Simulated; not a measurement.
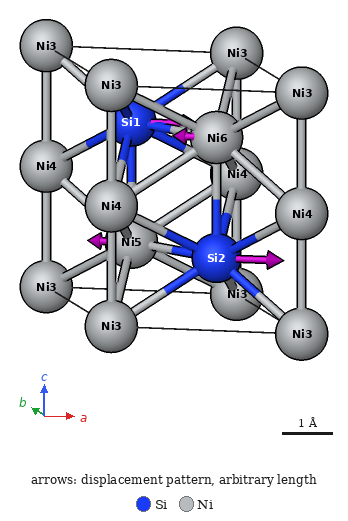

Lattice vibrations of a crystal of SiNi2, space group P6₃/mmc (No. 194), at the zone centre. The optical levels lie at 121, 128 (×2), 138 (×2), 153, 192, 213 (×2), 254, 289, 374 (×2), 387 (×2) cm⁻¹. One mode is drawn. Displacements are drawn as purple arrows; their common scale and sign are arbitrary. A ball-and-stick model of the cell of the calculation, seen slightly off an axis.

These are results of DFT PBE, scalar-relativistic, plane waves, PAW, not measurements. (plane-wave cutoff 420 eV; k-point mesh 12 × 12 × 8; occupations fermi dirac; smearing width 0.15 eV; no spin polarisation)

The frequencies depend somewhat on the k-mesh and the smearing.

> Which of these frequencies is the drawn mode's?

The level at 374 cm⁻¹. This is the E₁u mode (doubly degenerate; one member of the set is drawn), optical level 9 of 10, counted from below, infrared-active by symmetry. The Ni (2a) atoms hardly move; the Si sublattice moves against the Ni (2c) sublattice, along a; it stretches short Ni–Si bonds (2.26 Å); the kinetic energy is shared as Si 67 %, Ni 33 %. In this calculation the crystal has no gap, so free carriers would screen its infrared response.

Limits of the set-up: an element that often carries a moment was run without spin polarisation.

Cost: the PBE phonon run behind this took 15 min of wall time on one thread of AMD EPYC 9R45 (Zen 5), with a peak memory of 2.5 GiB. Launch command: `dft run input.yaml --threads 1 --pin off --max-ram 2560MiB --backend cpu --events-out ev --progress --plain --runs-dir out`. The host was shared with other jobs. The program was a development build.
